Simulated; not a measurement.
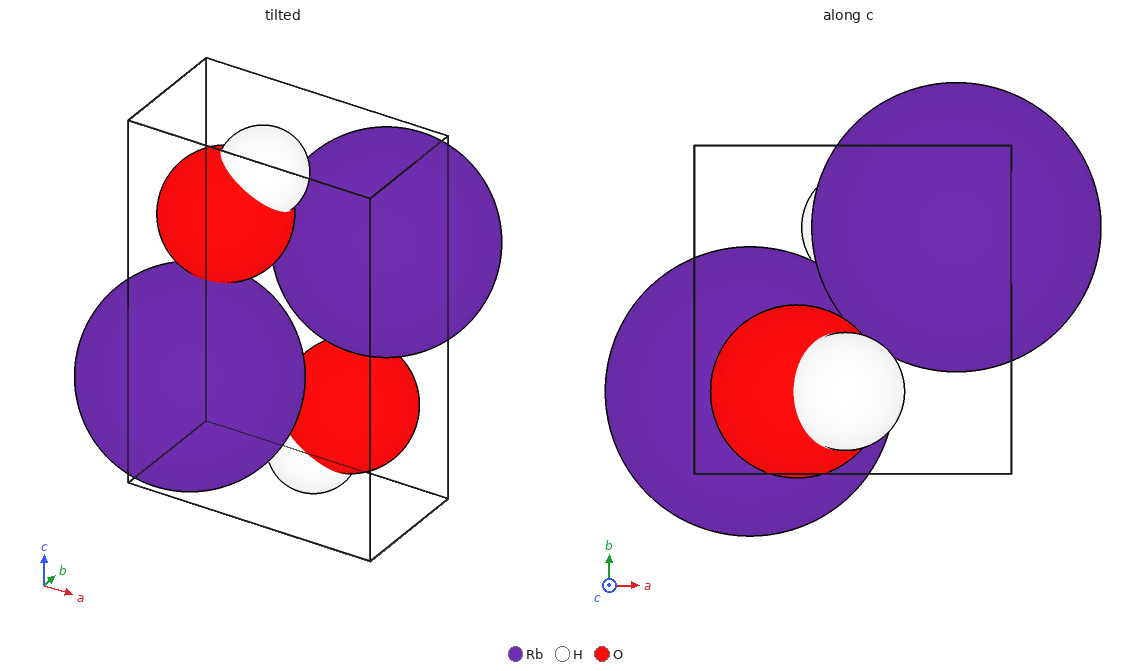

Space-filling drawing of the structure, looking slightly off an axis and along the c axis. One conventional unit cell is framed, with atoms on its boundary repeated.

RbHO, space group P2_1/m (No. 11), a = 4.156 Å, b = 4.180 Å, c = 5.966 Å, α = 90.00°, β = 103.62°, γ = 90.00°. The model was built from a structure listed in the Materials Project. Earlier steps of the study, as a rule a relaxation of our own, may have changed the cell and positions, so they can lie some per cent off the listed ones. It was run through an electronic-structure code as a DFT input.

This one geometry was computed with an electronic-structure code (DFT, plane waves, PAW) at six levels of theory: PBE0, PBE with spin-orbit coupling, r2SCAN, Hartree-Fock, dielectric-dependent PBE0 (fraction 1/eps_inf of PBE) and PBE. It was relaxed beforehand with r2SCAN.

Q: Which level gives the highest pressure at this volume, and what does that say about its equilibrium volume?

A: Highest: PBE with spin-orbit coupling (1.7 GPa) and PBE (1.7 GPa), which points to the largest equilibrium volume. Lowest, with the smallest volume: r2SCAN (0.0 GPa) and dielectric-dependent PBE0 (fraction 1/eps_inf of PBE) (-0.4 GPa). Levels within 0.5 GPa of each other can't be told apart.

Q: How does the band gap change with the level of theory?

A: PBE with spin-orbit coupling: a gap of 3.32 eV, indirect; PBE: a gap of 3.32 eV, indirect; r2SCAN: a gap of 3.91 eV, indirect; PBE0: a gap of 5.68 eV, indirect; dielectric-dependent PBE0 (fraction 1/eps_inf of PBE): a gap of 7.17 eV, indirect; Hartree-Fock: a gap of 13.19 eV, indirect.

Q: Collect the results in a table.

A:
| level | cutoff (eV) | k-mesh of the run's cell | gap (eV) | pressure (GPa) |
| --- | --- | --- | --- | --- |
| PBE0 | 420 | 4×4×4 | 5.68 | 0.4 |
| PBE with spin-orbit coupling | 420 | 6×6×4 | 3.32 | 1.7 |
| r2SCAN | 500 | 6×6×4 | 3.91 | 0.0 |
| Hartree-Fock | 420 | 4×4×4 | 13.19 | 1.1 |
| dielectric-dependent PBE0 (fraction 1/eps_inf of PBE) | 420 | 4×4×4 | 7.17 | -0.4 |
| PBE | 420 | 6×6×4 | 3.32 | 1.7 |

Gaps are taken on the k-mesh, the band path or extra points of each run.

Time and hardware: 6 timed runs behind this (inputs of 6 atoms) took 2.7 to 80 s of wall time each (median 35 s), on 4 threads of AMD EPYC 7R43 (Zen 3). For example: PBE band structure, 2.7 s; r2SCAN single point, 5 s; PBE0 single point, 57 s. Launch command: `dft run input.yaml --threads 4 --pin off --max-ram 5529MiB --backend cpu --events-out ev --progress --plain --runs-dir out`. The times give a sense of scale, and aren't a controlled comparison. The hosts were shared with other jobs. The program was a development build.
